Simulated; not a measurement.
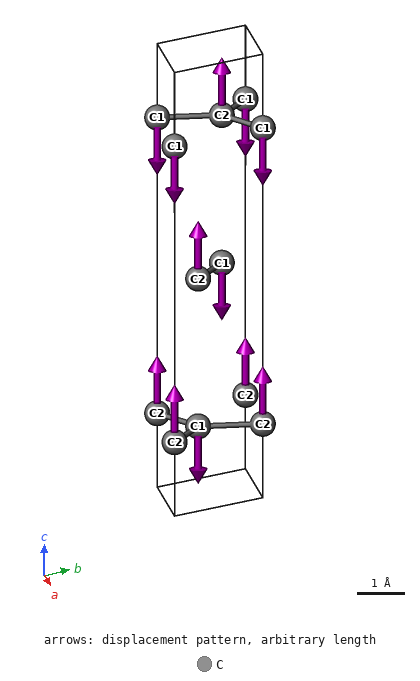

One vibrational mode of solid C at the zone centre. The purple arrows give the relative displacements of the atoms. The picture is a ball-and-stick view of the conventional cell (3 times the calculation's cell), seen from a free direction. Lengths and directions refer to the drawn axes.

These are results of DFT LDA, scalar-relativistic, plane waves, PAW, not measurements.

The input:
```yaml
crystal:
  lattice:
    - [1.2225045439, 0.7058133275, 3.3039531166]
    - [-1.2225045439, 0.7058133275, 3.3039531166]
    - [0.0, -1.411626655, 3.3039531166]
  atoms:
    - { symbol: C, position: [0.8334286081, 0.8334286081, 0.8334286081] }
    - { symbol: C, position: [0.1665713919, 0.1665713919, 0.1665713919] }
basis:
  ecutwfc: 420
kpoints:
  mp_grid: { grid: [12, 12, 12] }
hamiltonian:
  xc: lda
scf:
  occupations: { method: fixed }
output:
  eigenvalues: true
phonons:
  method: dfpt
  dielectric: true
  rigid_motions: translations
  raman: true
  eigenvectors: true
```

Command:
```bash
dft run input.yaml --threads 1 --pin off --max-ram 3072MiB --backend cpu --events-out ev --progress --plain --runs-dir out
```

Frequencies are those without the non-analytic (LO–TO) term.

Q: Give the symmetry, activity and frequency of this mode.

A: This is the A₁g mode at 884 cm⁻¹, the lowest optical level, Raman-active by symmetry. All motion is along c; atoms of one kind move against one another, with no net shift of their sublattice; the C–C bond lengths don't change to first order, so for these it is a bending, tilting or sliding motion.

Limits of the set-up: without a dispersion correction the spacing of layers or molecules that only dispersion holds together is unreliable.

Timing: a run of the LDA phonon calculation behind this took 3.9 min of wall time on one thread of Intel Xeon at 2.5 GHz (Skylake/Cascade Lake), with a peak memory of 1.6 GiB. The host was shared, and the program was a development build.
